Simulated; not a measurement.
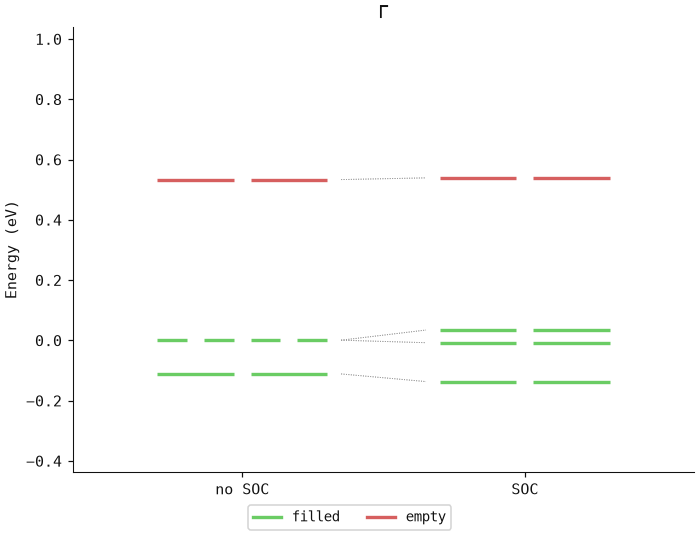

Levels at Γ, each bar one state with spin counted. Zero is the valence top without spin-orbit coupling, and the two sets are aligned on the mean of the six top valence states at Γ.

System: wurtzite InP, space group P6_3mc, 4 atoms in the cell, volume scaled by a factor 0.98; a = 4.140 Å, c = 6.794 Å (hexagonal axes). Run without spin-orbit coupling: LDA, built-in PAW, 7×7×4 k mesh, 420 eV cutoff, Fermi-Dirac smearing of 0.05 eV. Run with it: LDA, built-in PAW, 7×7×4 k mesh, 420 eV cutoff, Fermi-Dirac smearing of 0.05 eV. Neither carries moments.

### How does spin-orbit coupling change the valence top at Γ?

Without it a twofold level lies 0.112 eV above a single one. The coupling mixes them into three pairs, the lower two 0.042 and 0.171 eV under the top one.

### What happens to the direct gaps?

The vertical gap goes from 0.53 to 0.51 eV at Γ.

The PAW data sets were made with another functional. LDA, GGA and most meta-GGA functionals understate gaps. The usual form of InP is zincblende.

Wall-clock times with 4 atoms in the input: LDA single point, 4.9 s on one thread of Intel Xeon at 2.3 GHz; LDA single point with spin-orbit coupling, 15 s on 2 threads of Arm Neoverse V1. The times give a sense of scale, and aren't a controlled comparison. The hosts were shared with other jobs. The program was a development build.
